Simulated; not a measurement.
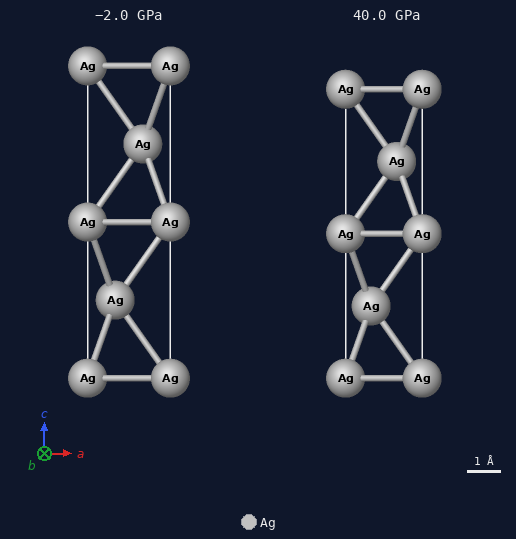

Crystalline Ag (set up in P6_3/mmc), relaxed (cell and atoms) at several target pressures. The picture shows the first and the last member. The picture is a ball-and-stick view of the cell of the calculation, seen along the b axis.

Computed with an electronic-structure code: DFT r2SCAN, scalar-relativistic, plane waves, PAW. (plane-wave cutoff 500 eV; k-point mesh 18 × 18 × 6; occupations gaussian; smearing width 0.1 eV; no spin polarisation; cell and atoms relaxed; force threshold 0.008 eV/Å)

| pressure (GPa) | volume (Å³/atom) | a (Å) | c (Å) |
| --- | --- | --- | --- |
| −2.0 | 17.670 | 2.923 | 9.550 |
| 0.0 | 17.308 | 2.903 | 9.483 |
| 2.0 | 16.989 | 2.885 | 9.427 |
| 5.0 | 16.575 | 2.861 | 9.351 |
| 10.0 | 16.007 | 2.828 | 9.242 |
| 20.0 | ? | ? | ? |
| 40.0 | 13.992 | 2.704 | 8.835 |

Q: Fill in the missing row.

A: Murnaghan's form V = V₀(1 + B′P/B₀)^(−1/B′), with V₀ = 17.308 Å³ from the row at zero pressure, fits the other rows with B₀ = 103 GPa and B′ = 5.17 (largest miss 0.009 Å³). At 20.0 GPa it gives 17.308 × (1 + 5.17 × 20.0/103)^(−1/5.17) = 15.131 Å³ per atom. The calculation gives 15.149 Å³/atom (a = 2.777 Å, c = 9.073 Å). The estimate is 0.018 Å³/atom too low. From the first member to the last: Ag–Ag 2.923 → 2.704 Å.

The whole series:

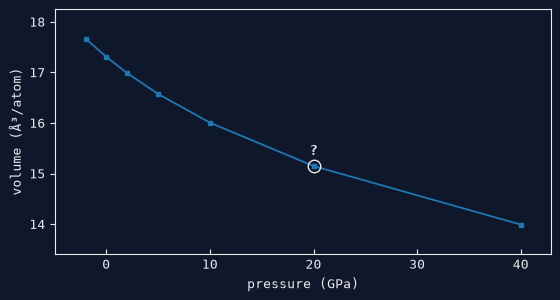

Whether another phase lies lower wasn't checked.

Cost: 7 of the runs behind this (inputs of 4 atoms) took 67 s to 4.4 min of wall time each (median 87 s), on one thread of Arm Neoverse V1 or Intel Xeon 6975P-C (Granite Rapids). For example: r2SCAN cell relaxation, 4.4 min. Launch command: `dft run input.yaml --threads 1 --pin off --max-ram 2560MiB --backend cpu --events-out ev --progress --plain --runs-dir out`. The hosts were shared, so the times are rough. The program was a development build.
